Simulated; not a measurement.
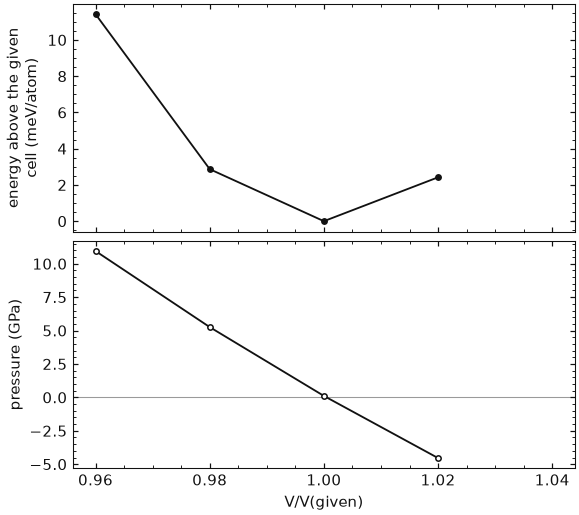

The figure shows the energy above the given cell and pressure against V/V(given) for AlN, space group Fm-3m (No. 225).

Cell as given: a = 2.891 Å, b = 2.891 Å, c = 2.891 Å, α = 60.00°, β = 60.00°, γ = 60.00°; 2 atoms.

Method: plane-wave density functional theory, PAW datasets, Gaussian smearing 0.05 eV: equation of state, the given zero-pressure cell scaled in volume with shape and atoms relaxed (as far as symmetry leaves them free). Level: revPBE, no spin polarisation. The state reached is without moments.

exact exchange fraction 0; fraction rule fixed; exchange screening 0 1/Å; wave cutoff 420 eV; k mesh 10×10×10.

V(given) is 8.55 Å³/atom.

The point at V/V(given) 1.04 is left out of the plot. What does the calculation give there?

```
V/V(given)  energy above the given cell (meV/atom)  pressure (GPa)
      1.04                                    9.52           -8.75
```

Run times: 5 of the runs behind this (revPBE single point; inputs of 2 atoms) took 0.27 s of wall time each, on 4 threads of Arm Neoverse V2. The hosts were shared, so the times are rough. The program was a development build.
